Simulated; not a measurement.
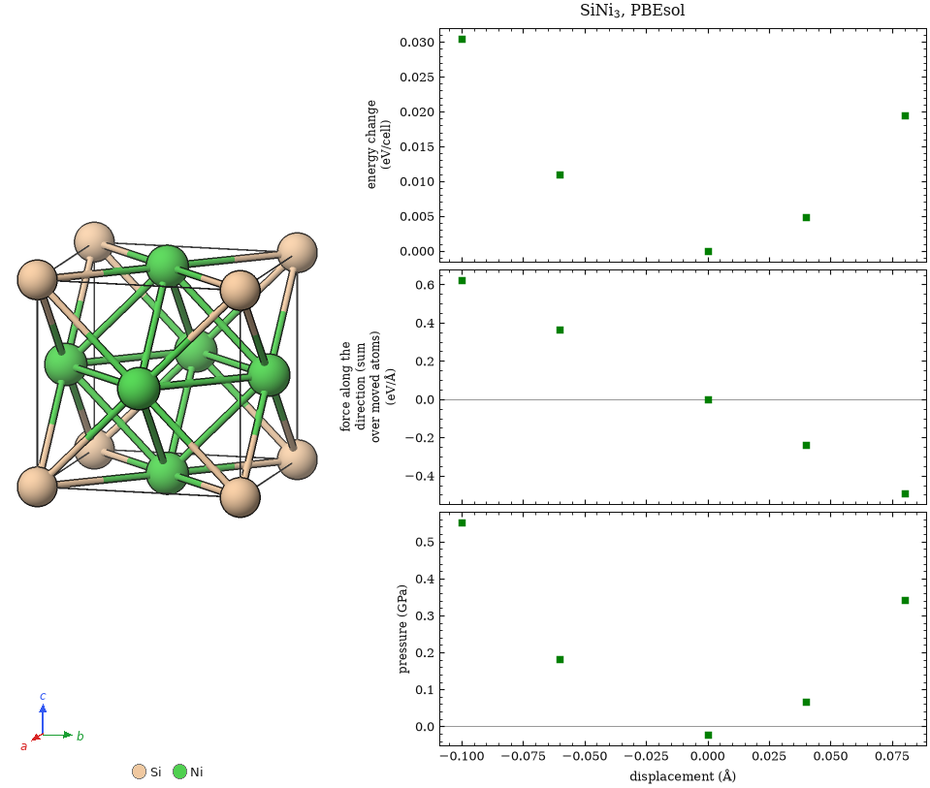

The plot gives the computed energy change, force along the direction (sum over moved atoms) and pressure against displacement for SiNi₃, space group Pm-3m (No. 221). The cell is drawn beside the plot.

Starting cell:
```
CELL_PARAMETERS angstrom
3.46125 0.00000 0.00000
0.00000 3.46125 0.00000
0.00000 0.00000 3.46125
ATOMIC_POSITIONS crystal
Si 0.00000 0.00000 0.00000
Ni 0.00000 0.50000 0.50000
Ni 0.50000 0.00000 0.50000
Ni 0.50000 0.50000 0.00000
```

Method: one atom of a crystal moved along a line, all else fixed, by plane-wave density functional theory with PAW datasets, free energies less that of the undisturbed cell, pressure positive in compression; scalar-relativistic. Level: PBEsol, no spin polarisation.

- wave cutoff: 420 eV
- k mesh: 14×14×14
- occupations: Gaussian
- smearing width: 0.15 eV
- k shift: (0, 0, 0) (mesh steps)
- start: relaxed
- moved atom: 1
- direction: (0, −0.7071, −0.7071) (Cartesian unit vector)

Q: Is the starting structure at a minimum along this coordinate?

A: Yes: the energy rises on both sides of the starting structure, which is therefore a minimum along this path.

Q: Read off the course of the force along the direction (sum over moved atoms).

A: It falls from 0.62 eV/Å at displacement −0.10 Å to −0.49 eV/Å at 0.08 Å, and changes sign near 0.00 Å.

Note: no spin polarisation, a magnetic state may lie lower.

The computed values:

```csv
displacement (Å),energy change (eV/cell),force along the direction (sum over moved atoms) (eV/Å),pressure (GPa)
-0.10,0.0305,0.62,0.551
-0.06,0.0109,0.36,0.182
0.00,0.0000,0.00,-0.024
0.04,0.0048,-0.24,0.067
0.08,0.0194,-0.49,0.343
```

Cost: 5 of the runs behind this (PBEsol single point; inputs of 4 atoms) needed 14 to 51 s of wall time each (median 48 s), on one thread of Intel Xeon Platinum 8259CL (Skylake/Cascade Lake). Launch command: `dft run input.yaml --threads 1 --pin off --max-ram 2560MiB --backend cpu --events-out ev --progress --plain --runs-dir out`. The hosts were shared with other jobs. The program was a development build.
